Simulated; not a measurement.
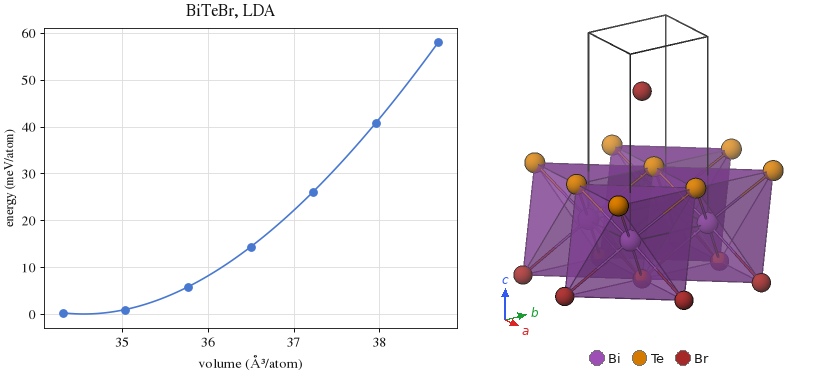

The picture above shows the energy against volume for BiTeBr, space group P3m1 (No. 156). The conventional cell is drawn beside the plot.

Structure:
```cif
data_structure
_symmetry_space_group_name_H-M 'P 1'
_symmetry_Int_Tables_number 1
_cell_length_a 4.3096
_cell_length_b 4.3096
_cell_length_c 6.8078
_cell_angle_alpha 90.000
_cell_angle_beta 90.000
_cell_angle_gamma 120.000
_cell_volume 109.50
loop_
_atom_site_label
_atom_site_type_symbol
_atom_site_fract_x
_atom_site_fract_y
_atom_site_fract_z
_atom_site_occupancy
Bi1 Bi 0.00000 0.00000 0.00615 1
Te1 Te 0.33333 0.66667 0.26093 1
Br1 Br 0.66667 0.33333 0.73292 1
```

Computed with an electronic-structure code: all-electron LAPW DFT, no spin polarisation; energies at scaled volumes of the given cell, shape and fractions fixed, counted from the fit's minimum, third-order Birch-Murnaghan fit. Level: LDA.

k mesh 7×7×4; occupations Fermi–Dirac; smearing width 0.05 eV; potentials all electron LAPW, scalar relativistic; program settings basis error eV/atom 0.002.

This calculation gives: equilibrium volume 34.56 Å³/atom and bulk modulus 46.5 GPa.

Now the level changes from LDA to PBEsol. What happens?

The equilibrium volume rises from 34.56 to 35.55 Å³/atom (+2.9 %) and the bulk modulus falls from 46.5 to 42.7 GPa (−8.2 %).

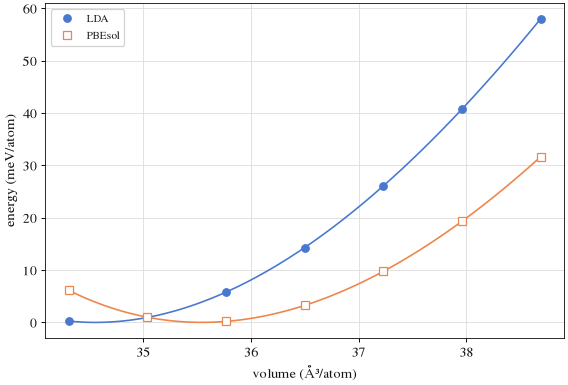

The two results together.

For both, limits of the calculation: spin-orbit coupling left out, heavy elements; the atomic fractions, and in a volume scan the shape, are frozen while scaling, which makes layered, chain and framework solids too stiff.

V0 and the bulk modulus come from third-order Birch–Murnaghan fits.

Wall time of the runs with 3 atoms in the input: LDA equation of state, 3 min; PBEsol equation of state, 3.3 min. They ran on 2 threads of AMD EPYC 7R43 (Zen 3). The times give a sense of scale, and aren't a controlled comparison. The hosts were shared, and the program was a development build.
